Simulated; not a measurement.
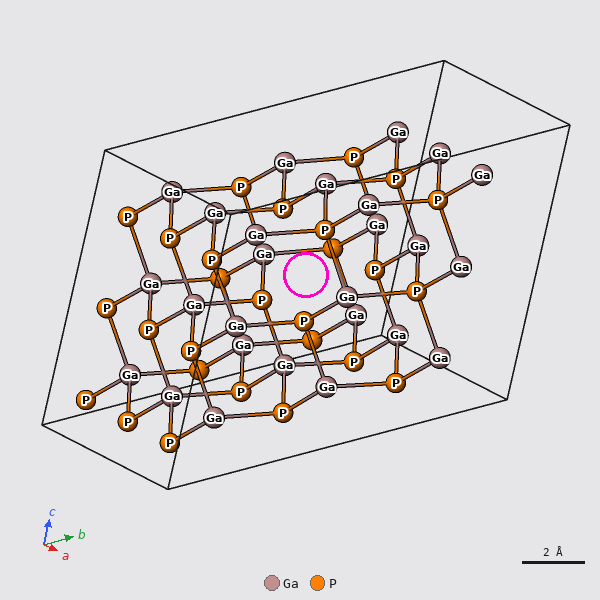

We look at a ball-and-stick model of the crystal slightly off an axis. Atoms at the boundary of the supercell (the box) are drawn once for each face, edge or corner they touch. The host is GaP, in a cell of 54 sites, and the cell carries a charge of -1. A ring marks the defect's site.

Question: Where does the cell differ from the host, and how?

Answer: A gallium vacancy. Around the empty site lie four P at about 2.4 Å.

Electronic-structure method: DFT PBE, scalar-relativistic, plane waves, PAW. Parameters: wavefunction cutoff 420 eV, a 1×1×1 sampling of the Brillouin zone, Gaussian smearing of 0.01 eV, collinear spins.

Question: Does the defective cell carry a moment?

Answer: Yes, a net moment of 2.0 μB per cell in this solution, though bands are partly filled on the k-mesh, so it needn't be a moment of the defect.

The atoms were relaxed in the host's cell with the program, DFT PBE, scalar-relativistic, plane waves, PAW.

Timing: the PBE relaxation behind this (53 atoms in its input) took 1.7 min of wall time on 4 threads of Arm Neoverse N1, with a peak memory of 2.1 GiB. The machine was shared, so the time is rough. The program was a development build.
